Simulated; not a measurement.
```
CELL_PARAMETERS angstrom
2.76591 0.00000 0.00000
-1.38296 2.39535 0.00000
0.00000 0.00000 8.91053
ATOMIC_POSITIONS crystal
Re 0.00000 0.00000 0.00000
Re 0.33333 0.66667 0.25000
Re 0.00000 0.00000 0.50000
Re 0.66667 0.33333 0.75000
```

Space group P6₃/mmc; a cell that goes back to a database of computed crystals (as listed there, or changed since), not necessarily the ambient phase; computed pressure about 5 GPa in this cell; computed without spin polarisation.

Computed with DFT PBE, scalar-relativistic, plane waves, PAW.

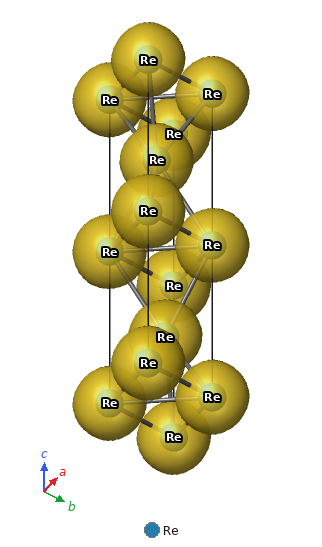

Re. Isosurface of the valence charge density (pseudo) at 0.8 e/Å³ (yellow), seen at an oblique angle. Sticks mark near contacts.

The density is the valence pseudo-density of a PAW calculation; it isn't the true density close to the nuclei.

> Which contacts does the surface bridge?

At this value the density breaks into separate islands; it holds about 70 % of the electrons treated as valence (semicore included). It bridges none of the near contacts. It is pinched off along the sampled Re–Re (2.74 Å) contacts. On the grid the lowest density along these lines, outside the cores, is 0.44 e/Å³ (Re–Re, 2.74 Å).

The PBE cell relaxation behind this (4 atoms in its input) took 42 s of wall time on one thread (processor not recorded). Command: `dft run input.yaml --threads 1 --pin off --max-ram 1228MiB --backend cpu --events-out ev --progress --plain --runs-dir out`. The program was a development build.
